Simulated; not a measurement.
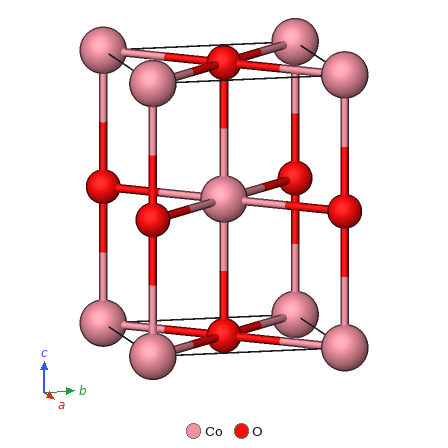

System: CoO, space group I4/mmm (No. 139). The picture shows the conventional cell.

Structure:
```xyz
2
Lattice="-1.5080 1.5080 2.1072 1.5080 -1.5080 2.1072 1.5080 1.5080 -2.1072" Properties=species:S:1:pos:R:3 pbc="T T T"
Co    0.0000    0.0000    0.0000
O     0.0000    0.0000    2.1072
```

Computed with an electronic-structure code: fixed-spin-moment curve at fixed atoms: the total collinear moment of the cell is held, energies count from the lowest point of the curve; plane-wave DFT of a periodic cell. Level: PBEsol, collinear spin.

```tsv
setting	value
cell charge	0 e
exact exchange fraction	0
potentials	PAW default
wave cutoff	420 eV
k mesh	20x20x20
occupation rule	Gaussian
occupation width	0.1 eV
```

Predict the energy above the lowest against held cell moment. The held cell moment takes the values 0.0, 0.5, 1.0, 1.5, 2.0, 2.5, 3.0, 3.5, 4.0 μB.

The energy above the lowest is 243 meV/atom at held cell moment 0.0 μB and 1255 meV/atom at 4.0 μB; the lowest computed point is at held cell moment 3.0 μB (0 meV/atom).

```tsv
held cell moment (μB)	energy above the lowest (meV/atom)
0.0	243
0.5	220
1.0	173
1.5	117
2.0	61
2.5	18
3.0	0
3.5	509
4.0	1255
```

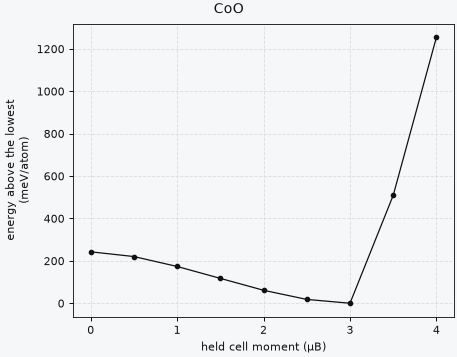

Keep in mind: one run started without moments.

Run times: 8 timed runs behind this (PBEsol single point; inputs of 2 atoms) took 8 to 20 s of wall time each (median 17 s), on one thread of Intel Xeon 6975P-C (Granite Rapids). Launch command: `dft run input.yaml --threads 1 --pin off --max-ram 2560MiB --backend cpu --events-out ev --progress --plain --runs-dir out`. The hosts were shared, and the program was a development build.
